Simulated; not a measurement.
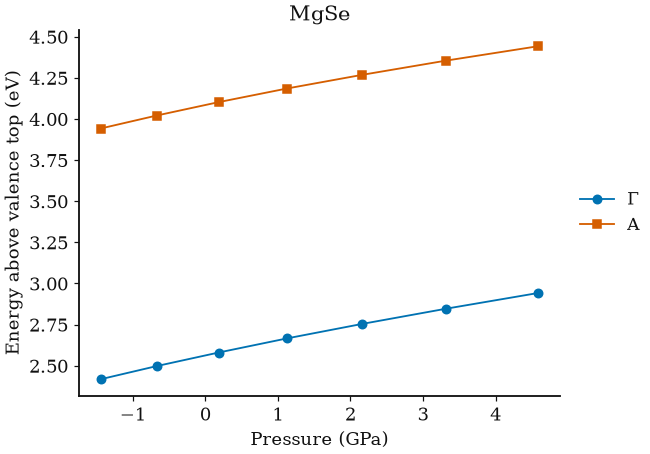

Lowest conduction level at each named k point, counted from the valence-band top at Γ.

System: wurtzite MgSe, space group P6_3mc (No. 186), 4 atoms in the cell. The cell is scaled at fixed shape and fractional positions. At 26.30 Å³/atom, a = 4.221 Å, c = 6.817 Å (hexagonal axes). Level of theory: PBE, built-in PAW, no spin polarisation, no spin-orbit coupling, 7×7×4 k mesh, 420 eV cutoff, Fermi-Dirac smearing of 0.05 eV.

How does each level move from −1.4 GPa to 4.6 GPa?

Γ rises by 0.52 eV and A rises by 0.50 eV.

What are the pressure coefficients?

Straight lines through the points have slopes of +87 at Γ and +83 at A (meV per GPa).

Which of these conduction levels is lowest, and does that change?

The lowest is the one at Γ, over the whole range, so among these points the gap stays direct.

The values:
```csv
pressure,Γ (eV),A (eV),volume (Å³/atom)
−1.4 GPa,2.42,3.94,27.88
−0.7 GPa,2.50,4.02,27.35
0.2 GPa,2.58,4.10,26.83
1.1 GPa,2.67,4.19,26.30
2.2 GPa,2.75,4.27,25.78
3.3 GPa,2.85,4.35,25.25
4.6 GPa,2.94,4.44,24.72
```

Spin-orbit coupling is left out, which matters for Se. LDA, GGA and most meta-GGA functionals understate gaps. The usual form of MgSe is rocksalt.

Wall time of the runs with 4 atoms in the input: PBE single point (6 runs), 2.5 to 4 s each on 2 threads of Arm Neoverse V2; PBE band structure, 18 s on one thread of Intel Xeon at 2.3 GHz. Each time covers all that its run computed. The hosts were shared, and the program was a development build.
